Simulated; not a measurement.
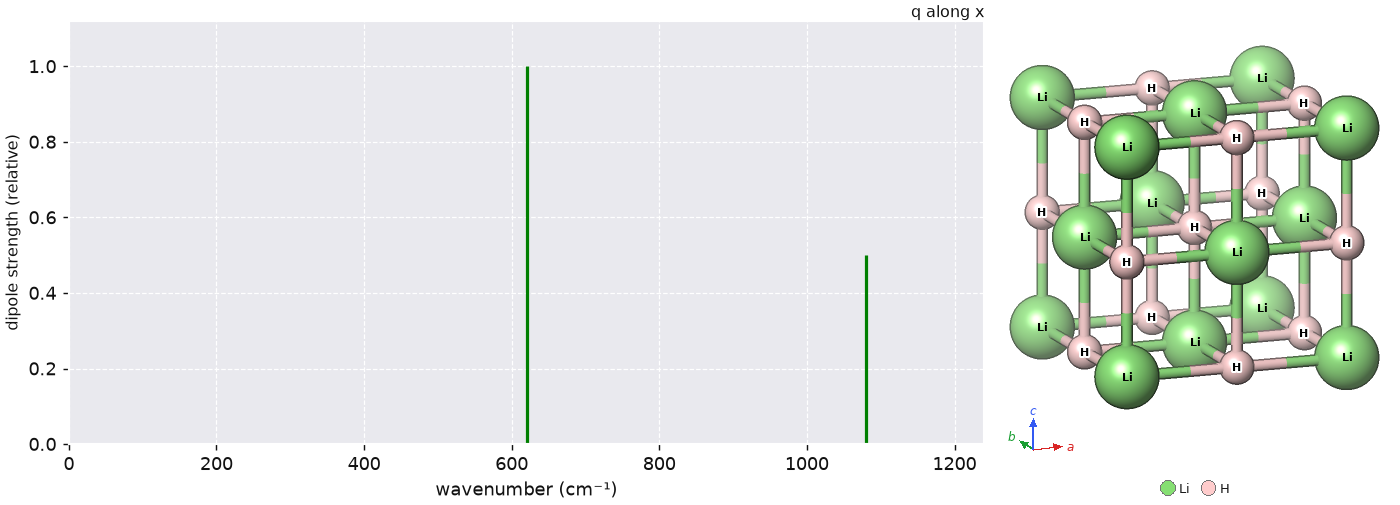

The picture above shows the polar optical modes, transverse and longitudinal, approaching the zone centre along x for LiH, space group Fm-3m (No. 225). The spectrum is scaled to its strongest line. The conventional cell is drawn beside the plot.

Structure:
```cif
data_structure
_symmetry_space_group_name_H-M 'P 1'
_symmetry_Int_Tables_number 1
_cell_length_a 2.8144
_cell_length_b 2.8144
_cell_length_c 2.8144
_cell_angle_alpha 60.000
_cell_angle_beta 60.000
_cell_angle_gamma 60.000
_cell_volume 15.76
loop_
_atom_site_label
_atom_site_type_symbol
_atom_site_fract_x
_atom_site_fract_y
_atom_site_fract_z
_atom_site_occupancy
Li1 Li 0.00000 0.00000 0.00000 1
H1 H 0.50000 0.50000 0.50000 1
```

How it was computed, with an electronic-structure code: optical phonons of an insulator on the approach to the zone centre along x, y and z with the field of polar modes, imaginary frequencies are negative; plane waves with PAW datasets. Level: PBEsol, no spin polarisation.

wave cutoff 420 eV; k mesh 10×10×10; occupations fixed; pressure 0 GPa.

Which of the stronger lines are transverse and which longitudinal?

The transverse (TO, twofold) lines lie at 620.9 and the longitudinal (LO) ones at 1080.3 cm⁻¹, the same along x, y and z by the cubic symmetry.

Keep in mind: response not fully shown to be converged on the k mesh.

The computed values:

```tsv
at	frequency (cm⁻¹)	degeneracy	dipole strength ((D/Å)²/amu)
x	620.9	2	54.2
x	1080.3	1	27.1
```

Timing: the PBEsol phonon run behind this took 8.5 s of wall time on one thread of Arm Neoverse V1, with a peak memory of 0.37 GiB. Command: `dft run input.yaml --threads 1 --pin off --max-ram 4096MiB --backend cpu --events-out ev --progress --plain --runs-dir out`. The host was shared, and the program was a development build.
